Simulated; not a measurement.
## Electronic structure of ZrP₂O₇ in real space

Input file:

```
crystal:
  lattice:
    - [8.4764592256, 0.0, 0.0]
    - [0.0, 8.4764592256, 0.0]
    - [0.0, 0.0, 8.4764592256]
  atoms:
    - { symbol: Zr, position: [0.0, 0.5, 0.5] }
    - { symbol: Zr, position: [0.5, 0.5, 0.0] }
    - { symbol: Zr, position: [0.5, 0.0, 0.5] }
    - { symbol: Zr, position: [0.0, 0.0, 0.0] }
    - { symbol: P, position: [0.3924388642, 0.1075611358, 0.8924388642] }
    - { symbol: P, position: [0.1075611358, 0.8924388642, 0.3924388642] }
    - { symbol: P, position: [0.8924388642, 0.3924388642, 0.1075611358] }
    - { symbol: P, position: [0.6075611358, 0.6075611358, 0.6075611358] }
    - { symbol: P, position: [0.6075611358, 0.8924388642, 0.1075611358] }
    - { symbol: P, position: [0.8924388642, 0.1075611358, 0.6075611358] }
    - { symbol: P, position: [0.1075611358, 0.6075611358, 0.8924388642] }
    - { symbol: P, position: [0.3924388642, 0.3924388642, 0.3924388642] }
    - { symbol: O, position: [0.5, 0.0, 0.0] }
    - { symbol: O, position: [0.0, 0.0, 0.5] }
    - { symbol: O, position: [0.0, 0.5, 0.0] }
    - { symbol: O, position: [0.5, 0.5, 0.5] }
    - { symbol: O, position: [0.942291447, 0.2230120033, 0.0777327728] }
    - { symbol: O, position: [0.442291447, 0.2769879967, 0.9222672272] }
    - { symbol: O, position: [0.057708553, 0.7230120033, 0.4222672272] }
    - { symbol: O, position: [0.2769879967, 0.9222672272, 0.442291447] }
    - { symbol: O, position: [0.4222672272, 0.057708553, 0.7230120033] }
    - { symbol: O, position: [0.9222672272, 0.442291447, 0.2769879967] }
    - { symbol: O, position: [0.2230120033, 0.0777327728, 0.942291447] }
    - { symbol: O, position: [0.0777327728, 0.942291447, 0.2230120033] }
    - { symbol: O, position: [0.442291447, 0.2230120033, 0.4222672272] }
    - { symbol: O, position: [0.4222672272, 0.442291447, 0.2230120033] }
    - { symbol: O, position: [0.2230120033, 0.4222672272, 0.442291447] }
    - { symbol: O, position: [0.2769879967, 0.5777327728, 0.942291447] }
    - { symbol: O, position: [0.9222672272, 0.057708553, 0.7769879967] }
    - { symbol: O, position: [0.7769879967, 0.9222672272, 0.057708553] }
    - { symbol: O, position: [0.0777327728, 0.557708553, 0.7230120033] }
    - { symbol: O, position: [0.5777327728, 0.942291447, 0.2769879967] }
    - { symbol: O, position: [0.7230120033, 0.0777327728, 0.557708553] }
    - { symbol: O, position: [0.942291447, 0.2769879967, 0.5777327728] }
    - { symbol: O, position: [0.557708553, 0.7230120033, 0.0777327728] }
    - { symbol: O, position: [0.057708553, 0.7769879967, 0.9222672272] }
    - { symbol: O, position: [0.557708553, 0.7769879967, 0.5777327728] }
    - { symbol: O, position: [0.5777327728, 0.557708553, 0.7769879967] }
    - { symbol: O, position: [0.7769879967, 0.5777327728, 0.557708553] }
    - { symbol: O, position: [0.7230120033, 0.4222672272, 0.057708553] }
basis:
  ecutwfc: 420
kpoints:
  mp_grid: { grid: [4, 4, 4] }
hamiltonian:
  xc: pbesol
scf:
  occupations: { method: gaussian, width: 0.02 }
output:
  forces: true
  stress: true
  eigenvalues: true
  write_density: true
  write_potential: true
  elf: true
  volumetric_format: npy
relax:
  adjacent_minimum: "off"
  f_tol: 0.005
  max_steps: 80
  cell: { stress_tol: 0.05 }
```

Command:

```sh
dft run input.yaml --threads 8 --pin off --max-ram 22528MiB --backend cpu --events-out ev --progress --plain --runs-dir out
```

Below, planes, directions and counts refer to the conventional cell (a = 8.48 Å, b = 8.48 Å, c = 8.48 Å, α = 90.00°, β = 90.00°, γ = 90.00°).

The fields are those of the run's last geometry, not of the input's.

Space group Pa-3; a cell that goes back to a database of computed crystals (as listed there, or changed since), not necessarily the ambient phase.

All numbers below come from an electronic-structure code, DFT PBEsol, scalar-relativistic, plane waves, PAW.

The density is the valence pseudo-density of a PAW calculation; it isn't the true density close to the nuclei.

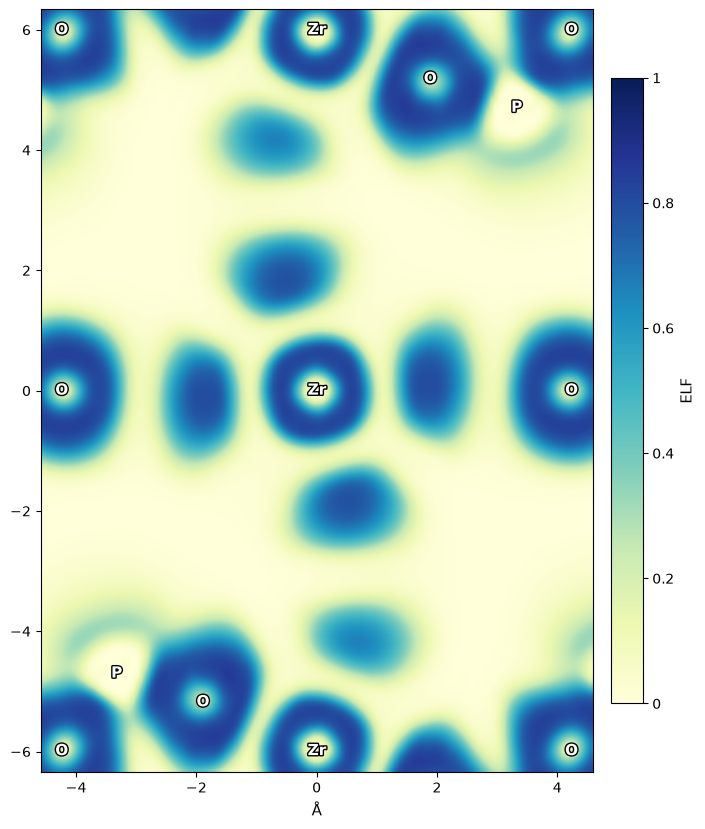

Figure 1. ELF on the (101) plane of the conventional cell.

Read the bonding off the picture.

Answer. The plane passes through Zr, P and O nuclei. Atoms just off the plane (O, 0.8 Å away) can leave unmarked features too. P–O (1.52 Å): the ELF peaks at about 0.85 between the atoms: a polar covalent bond. Zr–O (2.06 Å): the ELF peaks at about 0.85 in the valence shell of O, 0.6 Å from its nucleus, and drops to about 0.15 between the two atoms; no localised pair shows between them. P–O (1.58 Å): the ELF peaks at about 0.85 between the atoms (a polar covalent bond). The ELF also peaks beside O, away from the bonds: lone-pair regions. The features right at Zr lie inside the PAW spheres, where the map follows smoothed inner orbitals and isn't to be read closely.

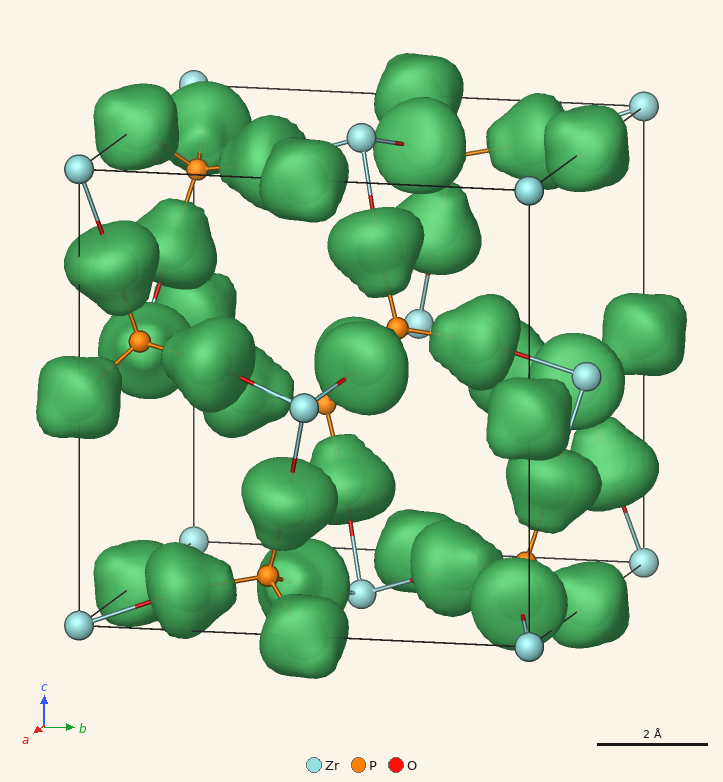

Figure 2. Isosurface of the ELF at 0.75 (green), seen slightly off an axis. Core shells and regions of very low density are left out. Sticks mark near contacts.

Identify the bonds, lone pairs and shells in this picture.

Answer. The surface consists of 28 regions on O in which the atom's valence shell and bonds are merged, counted in one cell of 40 atoms. Any copies at cell faces, edges or corners count once.

Does the calculation make it a metal, or give it a gap?

Answer. It is gapped, with a Kohn–Sham gap of 4.7 eV at the computed k-points (the band edges may lie off the mesh, which would make the gap smaller).

Cost: a run of the PBEsol cell relaxation behind this (40 atoms in its input) took 1.7 min of wall time on 8 threads of AMD EPYC 7R43 (Zen 3), with a peak memory of 4.3 GiB. The host was shared, and the program was a development build.
